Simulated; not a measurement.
**Single-point calculation of Cd₂TeSe**

- system: Cd₂TeSe (4 atoms in the cell)
- method: DFT, PBE, plane waves, PAW, no spin polarisation

The structure derives from a Materials Project entry. The geometry comes from this level: r2SCAN. It belongs to a series of runs on one base structure; here: scf.occupations = cold 0.5. Figures and captions count atoms from 1; the log counts them from 0 in places.

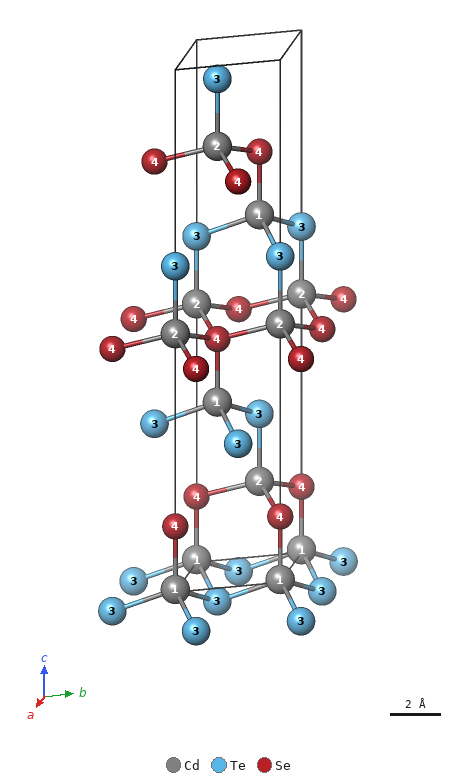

*The structure as given in the input (ball-and-stick view of the cell 3 times as large as that of the calculation, set on its symmetry axes, seen slightly off an axis; bonded neighbours outside the cell are drawn too; atoms are numbered from 1 in the order of the input).*

Near neighbours in the crystal (not all of them lie inside the picture): Cd has 1 Se at 2.65 Å and 3 Te at 2.80 Å; Cd has 3 Se at 2.71 Å and 1 Te at 2.84 Å; Te has 4 Cd at 2.80 to 2.84 Å; Se has 4 Cd at 2.65 to 2.71 Å.

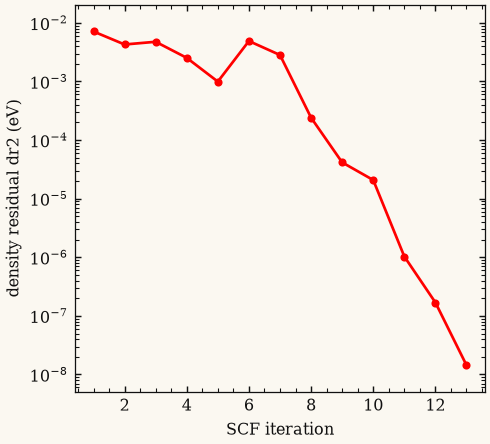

*Convergence of the self-consistent field: density residual dr2 against the SCF iteration.*

The residual comes down, with one marked jump up, by a factor of about 5, at step 6.

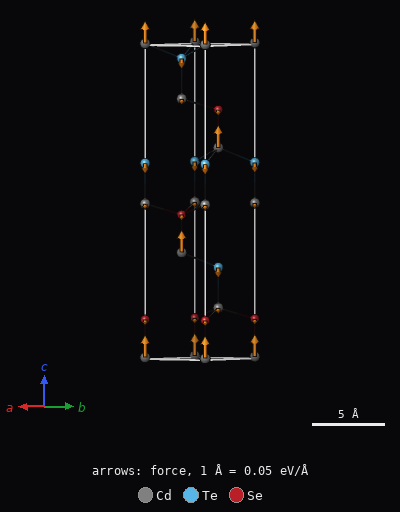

*Forces on the atoms as orange arrows (ball-and-stick view of the cell 3 times as large as that of the calculation, set on its symmetry axes, seen at an oblique angle).*

The largest act on Cd1 (0.08 eV/Å); Te3 (0.04 eV/Å). Atoms are counted from 1 in the order of the input and aren't labelled in the picture. The geometry is not a stationary point of this energy.

The input that produced these results follows, with the program's output.

**Input**
```yaml
crystal:
  lattice:
    - [2.2453375747, 1.2963462532, 7.3301143113]
    - [-2.2453375747, 1.2963462532, 7.3301143113]
    - [0.0, -2.5926925063, 7.3301143113]
  atoms:
    - { symbol: Cd, position: [0.0052628029, 0.0052628029, 0.0052628029] }
    - { symbol: Cd, position: [0.494871166, 0.494871166, 0.494871166] }
    - { symbol: Te, position: [0.623943411, 0.623943411, 0.623943411] }
    - { symbol: Se, position: [0.1259236201, 0.1259236201, 0.1259236201] }
kpoints:
  mp_grid: { grid: [4, 4, 4] }
hamiltonian:
  xc: pbe
scf:
  occupations: { method: cold, width: 0.5 }
  n_extra_bands: 5
output:
  forces: true
  stress: true
  eigenvalues: true
```

Launch command:
```bash
dft run input.yaml --threads 4 --pin off --max-ram 4608MiB --backend cpu --events-out ev --progress --plain --runs-dir out
```

**What the program printed**
```
basis.fft_grid_basis auto: the FFT boxes are laid along the combinations [[1, 0, -1], [0, 1, -1], [0, 0, 1]] of the cell's own vectors, 4.491, 4.491 and 7.775 Å long. The dense box has 32×32×54 points. Along the cell's own vectors, as sized, it would have 54×54×54, 2.85 times as many. Of the 6 symmetry operations that the crystal satisfies within crystal.symmetry.tolerance (time reversal apart; of a slab, those that keep its plane) the dense box along the cell's own vectors carries 6, and the one as laid loses 4 of those. basis.fft_grid_basis: typed keeps the cell's own vectors: state it where this run's energies or levels are differenced outside the engine with another run's, or held beside a run that keeps those vectors.
scf.n_extra_bands = 5 over 36 filled bands (N_el = 72.0): the run solves 41 bands
Engine: dft, aarch64-unknown-linux-gnu
Pseudopotentials: kind: paw
Pseudopotential: Cd, paw, valence charge 20, recommended cutoff 420 eV (normal), Cd.paw
Pseudopotential: Te, paw, valence charge 16, recommended cutoff 420 eV (normal), Te.paw
Pseudopotential: Se, paw, valence charge 16, recommended cutoff 420 eV (normal), Se.paw
Functional definition: PBE
  parameter kappa = 0.804
  parameter beta = 0.06672455060314922
  exchange = pbe_x(kappa = kappa, mu = beta*pi^2/3)
  correlation = pbe_c(beta = beta)
Crystal: 4 atoms, lattice volume = 128.016 Å³
Basis set: ecut = 420 eV, 2467 PW (Γ), FFT grids on a1−a3, a2−a3, a3, exchange–correlation on 64×64×108 points (8 copies of the dense FFT grid, shifted against one another)
Bands: 41, of which v1, the nominal top of the filled ones, is band 36 counted from 1 (35 counted from 0)
Symmetry: 6 space group operations
Space group: R3m (ITA 160), of the structure as read, at distance tolerance 5.0e-5 Å
k-points: 13 of 64 (time reversal used)
Non-local potential: Cd, projectors of the file, l = 0: 3, l = 1: 2, l = 2: 2, l = 3: 1
Non-local potential: Te, projectors of the file, l = 0: 2, l = 1: 2, l = 2: 2, l = 3: 2
Non-local potential: Se, projectors of the file, l = 0: 2, l = 1: 2, l = 2: 3, l = 3: 1
PAW form: soft (Blöchl's): semilocal exchange-correlation on the pseudo side does not see the compensation charge
PAW one-centre angular grid: Cd, 590 points (default); XC on 64 Gauss nodes
PAW one-centre angular grid: Te, 590 points (default); XC on 64 Gauss nodes
PAW one-centre angular grid: Se, 590 points (default); XC on 64 Gauss nodes
Initial density: superposition of atomic densities (neutral atoms: chi_scale 0, normalization atom), corrected by the library's trained network
Initial wavefunctions: pseudopotential atomic-orbital guess
Functional: x = pbe(κ = 0.804, μ = 0.2195149727645171), c = pbe(β = 0.06672455060314922)
SCF iter   1: F=—  HF=-28959.961748 eV  |F-HF|=—  |Δ(HF+E_count)|=         —  Δρ=1.18e-3  dr2=7.13e-3  ethr=1.77e-3  ⟨swp⟩=5.4  Hψ=1799  notcnv=0
preconditioner: auto → none  [metal: Δε(μ)=0.197 eV  Ē_g=10.633 eV  σ=0.500 eV  W_gap=0.23  n_scr=28 (ndim 8)  ℏωp=19.7 eV  f_vac=0.203  D(μ)=0.49/eV (n_scr^D=0)  sad-step TF]
SCF iter   2: F=—  HF=-28959.961957 eV  |F-HF|=—  |Δ(HF+E_count)|=   2.09e-4  S|Δr|=    0.00e0  Δρ=8.55e-4  dr2=4.28e-3  ethr=9.90e-6  ⟨swp⟩=2.0  Hψ=863  notcnv=0
SCF iter   3: F=—  HF=-28959.547664 eV  |F-HF|=—  |Δ(HF+E_count)|=   5.65e-2  S|Δr|=    1.81e0  Δρ=1.36e-3  dr2=4.76e-3  ethr=5.95e-6  ⟨swp⟩=2.0  Hψ=711  notcnv=0
SCF iter   4: F=—  HF=-28959.540627 eV  |F-HF|=—  |Δ(HF+E_count)|=   5.43e-4  S|Δr|=   2.55e-2  Δρ=9.63e-4  dr2=2.53e-3  ethr=5.95e-6  ⟨swp⟩=1.4  Hψ=534  notcnv=0
SCF iter   5: F=—  HF=-28959.529536 eV  |F-HF|=—  |Δ(HF+E_count)|=   1.83e-4  S|Δr|=   4.22e-2  Δρ=5.26e-4  dr2=9.95e-4  ethr=3.51e-6  ⟨swp⟩=2.0  Hψ=594  notcnv=0
SCF iter   6: F=—  HF=-28959.962371 eV  |F-HF|=—  |Δ(HF+E_count)|=   5.54e-2  S|Δr|=    1.88e0  Δρ=1.17e-3  dr2=4.90e-3  ethr=1.38e-6  ⟨swp⟩=2.0  Hψ=705  notcnv=0  recentre
Mixer restart at iter 6: flushing history
WARN: the Fermi level jumped to and fro: from 7.284378 eV (rising_crossing) to 8.155559 eV (stationary_minimum) at iteration 3, and from 8.156155 eV (stationary_minimum) to 7.275749 eV (rising_crossing) at iteration 6. From the next iteration the Fermi level is placed where the electron count rises through its target (of several such places, the one nearest where a bisection of the gaussian count of this width ends), and the mixing history is cleared. The computed levels leave a gap of 0.4 widths at the count, and at this level shear elastic constants, zone-centre phonons and relaxations respond as in a metal: for an insulator set scf.occupations.method: fixed (its entry in the input reference says what it asks of a magnetic cell), otherwise gaussian or fermi_dirac, or narrow scf.occupations.width (the fill: 0.5000 eV)
SCF iter   7: F=—  HF=-28959.961676 eV  |F-HF|=—  |Δ(HF+E_count)|=         —  Δρ=8.86e-4  dr2=2.83e-3  ethr=1.38e-6  ⟨swp⟩=2.0  Hψ=624  notcnv=0
SCF iter   8: F=—  HF=-28959.960756 eV  |F-HF|=—  |Δ(HF+E_count)|=   9.20e-4  S|Δr|=    0.00e0  Δρ=4.42e-4  dr2=2.41e-4  ethr=1.38e-6  ⟨swp⟩=2.5  Hψ=833  notcnv=0
SCF iter   9: F=—  HF=-28959.960729 eV  |F-HF|=—  |Δ(HF+E_count)|=   2.76e-5  S|Δr|=    0.00e0  Δρ=2.00e-4  dr2=4.16e-5  ethr=3.34e-7  ⟨swp⟩=2.0  Hψ=794  notcnv=0
SCF iter  10: F=—  HF=-28959.960681 eV  |F-HF|=—  |Δ(HF+E_count)|=   4.75e-5  S|Δr|=    0.00e0  Δρ=9.26e-5  dr2=2.08e-5  ethr=5.77e-8  ⟨swp⟩=2.0  Hψ=841  notcnv=0
SCF iter  11: F=—  HF=-28959.960681 eV  |F-HF|=—  |Δ(HF+E_count)|=   6.32e-7  S|Δr|=    0.00e0  Δρ=3.33e-5  dr2=1.03e-6  ethr=2.89e-8  ⟨swp⟩=2.2  Hψ=746  notcnv=0
SCF iter  12: F=—  HF=-28959.960681 eV  |F-HF|=—  |Δ(HF+E_count)|=   9.72e-7  S|Δr|=    0.00e0  Δρ=1.27e-5  dr2=1.69e-7  ethr=1.44e-9  ⟨swp⟩=2.0  Hψ=762  notcnv=0
SCF iter  13: F=-28959.960682 eV  HF=-28959.960682 eV  |F-HF|=5.68e-9  |Δ(HF+E_count)|=   2.92e-7  S|Δr|=    0.00e0  Δρ=3.12e-6  dr2=1.44e-8  ethr=1.39e-10  ⟨swp⟩=8.5  Hψ=2237  notcnv=0
SCF 1 converged in 13 iterations: F = -28959.960682 eV  dr2 = 1.44e-8
  greatest PAW one-centre occupation: 1.000 electrons in one spin orbital (limit 2), on the Cd atom at site 0 (counted from 0), in its partial waves of l = 0
SCF converged after 13 iterations
Stability not checked: this state was not tested for a lower state beside it, because cold or Methfessel-Paxton smearing, or corrected tetrahedra, fill the levels in a way that the test cannot read (fill_not_monotonic; see scf.lower_state_search)
Free energy (F): -28959.960682 eV
Harris-Foulkes:  -28959.960682 eV  (|F-HF|=5.68e-9)
Internal energy: -28960.089858 eV  (E = F + TS)
E sigma→0 (E₀):  -28960.003741 eV
Entropy (-TS):   0.129176 eV (32.294 meV/atom)
Fermi energy:    7.215838 eV
Level taken:     the rising crossing of the electron count, from iteration 7 of the SCF that took it (warning rising_crossing_taken; scf.occupations.method, Limitations)
Step filling:    the computed levels leave a gap of 0.2816 eV = 0.6 smearing widths at the electron count; against every level under it full and every level over it empty, smearing changes F+E_penalty+E_count by +39.174 meV and its σ→0 estimate by -3.885 meV
--- Per-component energies (eV) ---
  E_band       = -1705.339818
  E_kinetic    = 1308.317351
  E_local      = -11983.748353  (includes V_loc(G=0)·N_el)
  E_nonlocal   = -838.843907
  E_hartree    = 5848.155274
  E_xc         = -581.559230
  E_vxc        = -645.002635  (∫ρ·V_xc dr)
  E_paw        = -14740.858871  (= ΣΔE_a)
  E_vpaw       = -1242.360450  (= ΣTr[D̂ρ^β])
  E_aug_tail   = -0.000809  (compensation charges beyond the density's cutoff)
  E_ewald      = -7971.551314
  E_smearing   = 0.129176  (= −TS)
  E_closure    = 0.000000  (closes the sum)
  Σ components = -28959.960682   (vs F -28959.960682, Δ=0.00e0)
--- Forces (eV/Å), atoms counted from 1 ---
  atom   1  Cd     0.00000000     0.00000000     0.08166381
  atom   2  Cd     0.00000000    -0.00000000    -0.02118873
  atom   3  Te     0.00000000    -0.00000000    -0.03913198
  atom   4  Se     0.00000000    -0.00000000    -0.02133597
  max |Σ_I F_I| component: 7.14e-6 eV/Å
--- Stress (GPa, compression-positive) ---
        1.051716       0.000000       0.000000
        0.000000       1.051716       0.000000
        0.000000       0.000000       1.163009
  P = ⅓ Tr σ = 1.0888 GPa (10.888 kbar)
--- Band table (eV; the first three rows and the last of 13) ---
  k-point 0: bands = ["-94.7943", "-94.7799", "-55.8746", "-55.8548", "-55.8548", "-55.8515", "-55.8515", "-55.8281", "-39.7223", "-39.7223", "-39.7134", "-39.7133", "-39.7133", "-28.7123", "-28.7123", "-28.7118", "-28.7039", "-28.7039", "-5.2860", "-3.6690", "-0.9722", "-0.9722", "-0.9703", "-0.8962", "-0.8962", "-0.6923", "-0.6923", "-0.6742", "-0.6742", "-0.4029", "2.8318", "6.1943", "6.1943", "6.9935", "7.2118", "7.2118", "7.4933", "9.3353", "12.2850", "12.2850", "12.3286"]
  k-point 1: bands = ["-94.7943", "-94.7799", "-55.8746", "-55.8549", "-55.8549", "-55.8516", "-55.8516", "-55.8281", "-39.7223", "-39.7223", "-39.7134", "-39.7133", "-39.7133", "-28.7125", "-28.7121", "-28.7116", "-28.7040", "-28.7037", "-5.1832", "-3.5353", "-0.9308", "-0.9191", "-0.8673", "-0.8454", "-0.8220", "-0.7124", "-0.6909", "-0.6890", "-0.6751", "-0.3089", "3.1173", "4.6152", "4.9998", "5.8139", "6.4261", "6.5798", "9.4421", "10.5521", "11.5534", "12.2911", "13.2091"]
  k-point 2: bands = ["-94.7943", "-94.7799", "-55.8746", "-55.8549", "-55.8549", "-55.8516", "-55.8516", "-55.8281", "-39.7223", "-39.7223", "-39.7134", "-39.7133", "-39.7133", "-28.7126", "-28.7120", "-28.7113", "-28.7040", "-28.7035", "-5.0800", "-3.4011", "-0.8831", "-0.8573", "-0.8501", "-0.8207", "-0.7457", "-0.7259", "-0.6724", "-0.6659", "-0.4079", "-0.2880", "3.1207", "3.2631", "5.0261", "5.2103", "5.4943", "6.0648", "10.1728", "10.4693", "11.5846", "11.9675", "13.5007"]
  k-point 12: bands = ["-94.7943", "-94.7799", "-55.8746", "-55.8548", "-55.8548", "-55.8515", "-55.8515", "-55.8281", "-39.7223", "-39.7223", "-39.7134", "-39.7133", "-39.7133", "-28.7123", "-28.7123", "-28.7118", "-28.7039", "-28.7039", "-5.2680", "-3.6863", "-0.9449", "-0.9449", "-0.9127", "-0.9127", "-0.7958", "-0.7691", "-0.6967", "-0.6967", "-0.6827", "-0.6827", "4.3587", "4.4774", "6.3126", "6.3126", "7.0308", "7.0308", "8.7413", "9.6049", "12.1559", "12.6858", "12.6858"]
```

**Results in brief**

- outcome: converged
- space group (tolerance 0.01 Å): R3m (160)
- electrons treated: 72
- free energy: −28959.9607 eV
- Fermi energy: 7.216 eV
- band gap: 0.28 eV
- pressure: 1.09 GPa
- largest force (length of the vector): 0.082 eV/Å
- hardware: 4 threads of Arm Neoverse N1, 98 GiB of memory available, shared host
- wall time: 4.6 s (CPU time 16 s)
- peak memory: 0.43 GiB

**Remarks**

Settings chosen away from the usual ones: scf.occupations = cold 0.5.
